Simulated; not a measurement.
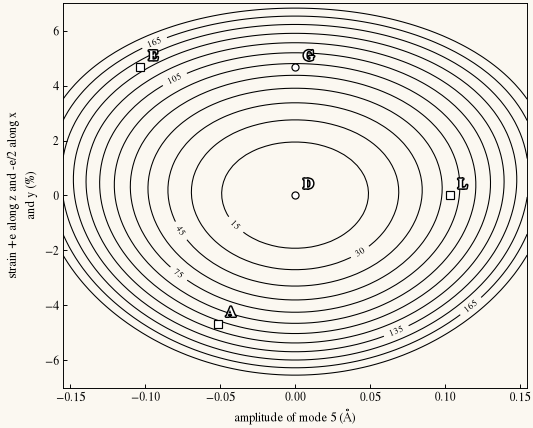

Te₂Mo (P-6m2, No. 187; 3 atoms in the cell). The energy is mapped over a normal mode and a strain (zone-centre modes of the 3-atom cell of this scan) (x along [1 0 0], y along [1 2 0], z along [0 0 1] of the conventional cell). Coordinates scanned: (1) amplitude of mode 5 (115 cm⁻¹), largest displacement in the unstrained cell; (2) strain +e along z and -e/2 along x and y. Nothing is relaxed (the pattern is fixed in fractional coordinates). The scan uses a 7 × 7 grid; 28 points were computed and 21 follow by symmetry. Points are written as (first, second). All energies are given in meV per cell relative to the lowest grid point. Computed with an electronic-structure code, DFT PBE+D3(BJ), scalar-relativistic, plane waves, PAW. Settings: cutoff 420 eV, k-mesh 9×9×4 in the order of the run's cell vectors, gaussian smearing 0.05 eV, no spin polarisation.

Drawn: contour lines labelled in meV (none above 180), lettered points. Between grid points the surface is interpolated.

Q: Is D the lowest point of the computed grid?

A: Yes. D, at (0.000 Å, 0.00 %), has the lowest energy of the grid.

Q: What kind of point is each of A, D, E, G, L: minimum, saddle, maximum or slope?

A: A: on a slope; D: minimum; E: on a slope; G: on a slope; L: on a slope. (In these two coordinates alone; a stationary point may lie a little off the grid point.)

Run time: the run behind this (3 atoms in its input) took 8.6 min (wall time) on one thread of Arm Neoverse V1. Command: `dft run input.yaml --threads 1 --pin off --max-ram 2048MiB --backend cpu --events-out ev --progress --plain --runs-dir out`. The host was shared with other jobs. The program was a development build.
